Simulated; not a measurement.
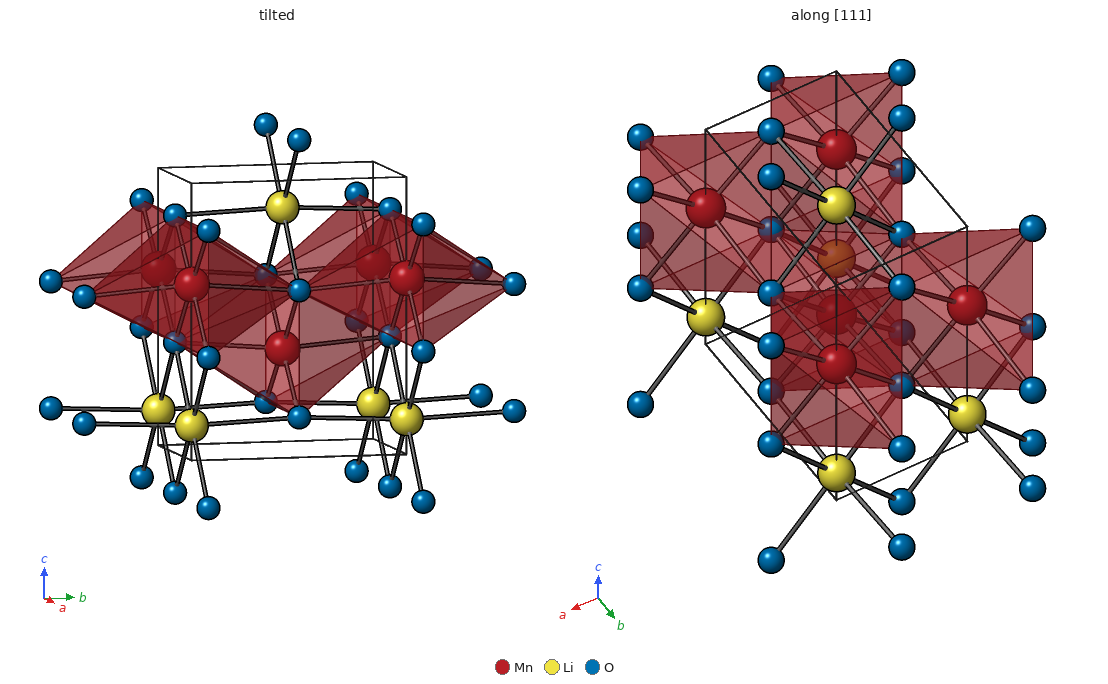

Polyhedral representation of a periodic structure, projected slightly off an axis and along [111]. The conventional unit cell is outlined; an atom on or near a face, edge or corner is repeated at each equivalent position. A few atoms beyond the faces are included.

Explain the picture.

Formula: LiMnO$_{2}$. The lattice is primitive orthorhombic and the space group Pmmn (No. 59). Atoms per cell: 8 (2 Li, 2 Mn, 4 O). The polyhedra are MnO6 octahedra; they share corners and edges. Mn bonds to six O in a distorted octahedral arrangement. The coordination shell of Li holds six O in a distorted octahedral arrangement. O takes two kinds of site: 2b with four Li and two Mn in a distorted octahedral arrangement; 2b with four Mn and two Li in a distorted octahedral arrangement. Some metal-metal contacts may not be counted. With all bonds counted the structure is a three-dimensional framework. Leaving out the bonds to Li, what remains is MnO2 layers parallel to (001).

The picture shows a structure as deposited in the Crystallography Open Database, scaled to 101.3 % of the listed volume; the geometry isn't optimised. It was run through an electronic-structure code as a DFT input.

The run behind this (8 atoms in its input) needed 2.7 min of wall time on one thread (processor not recorded). The program was a development build.
